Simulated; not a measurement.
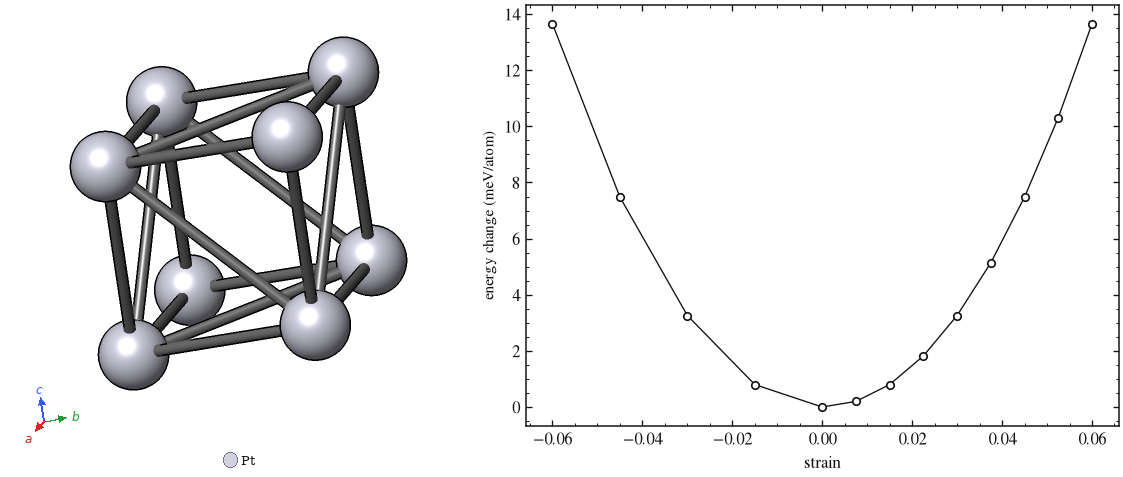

The picture above shows the energy change against strain for Pt, space group Fm-3m (No. 225). The cell is drawn beside the plot.

Cell as given: a = 2.769 Å, b = 2.769 Å, c = 2.769 Å, α = 60.00°, β = 60.00°, γ = 60.00°; 1 atom.

Computed with an electronic-structure code: homogeneous strain of a crystal along one Voigt pattern with engineering shear, fractional coordinates fixed, by plane-wave density functional theory with PAW datasets, free energies less that of the undisturbed cell; scalar-relativistic. Level: r2SCAN, no spin polarisation.

- wave cutoff: 500 eV
- k mesh: 20×20×20
- occupations: Gaussian
- smearing width: 0.15 eV
- k shift: (0, 0, 0) (mesh steps)
- start: as given
- strain pattern: (0, 0, 0, 1, 0, 0) (xx yy zz yz xz xy with engineering shear)

The points at strain −0.045, −0.015, 0.03 and 0.06 follow from computed ones by symmetry.

Give the values behind the plot as a table.

```csv
strain,energy change (meV/atom)
-0.0600,13.65
-0.0450,7.48
-0.0300,3.26
-0.0150,0.80
0.0000,0.00
0.0075,0.20
0.0150,0.80
0.0225,1.82
0.0300,3.26
0.0375,5.14
0.0450,7.48
0.0525,10.31
0.0600,13.65
```

Limits of the calculation: reference crystal is not relaxed.

Time and hardware: 9 of the runs behind this (r2SCAN single point) needed 6.5 to 71 s of wall time each (median 56 s), on one thread of Intel Xeon Platinum 8259CL (Skylake/Cascade Lake) or Intel Xeon at 2.5 GHz (Skylake/Cascade Lake). The hosts were shared with other jobs. The program was a development build.
